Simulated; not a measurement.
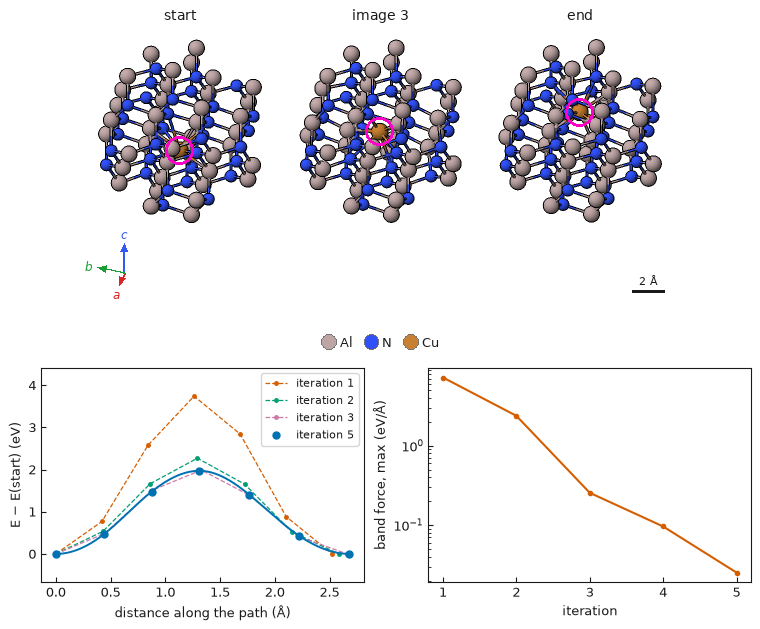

A nudged-elastic-band calculation for a defect cell of composition Al₁₆CuN₁₆ (cell charge +1) (33 atoms in the cell). Images are numbered from 0 (start) to 6 (end). The plot follows the band through its iterations. The picture is a ball-and-stick view of the atoms within 5.5 Å of the middle of the path, seen from a free direction. The moving atom is ringed, with any periodic copies. Bonds to atoms that aren't drawn are left out.

Method: DFT PBE, scalar-relativistic, plane waves, PAW. Settings: plane-wave cutoff 420 eV; k-point mesh 2 × 2 × 2; Gaussian smearing 0.02 eV; 5 movable images; climbing image.

Q: Did the band converge, and can the barrier be trusted?

A: The run is converged, with reservations. The band converged in 5 iterations. The largest component of the band force went from 7.2 to 0.025 eV/Å. The climbing image converged on the top of the path. Its curvatures weren't checked. The first iteration put the highest image at 3.74 eV. The two ends have the same energy, and the highest point, image 3, lies 1.97 eV above the start.

Limits of the set-up: the periodic images lie only 6.3 Å apart, so the values are limited by the cell's size; the cell is charged, on a uniform background, and energies carry no finite-size correction.

The run took 3.5 min on 4 threads of Arm Neoverse V1 (shared host), peak memory 2.2 GiB.
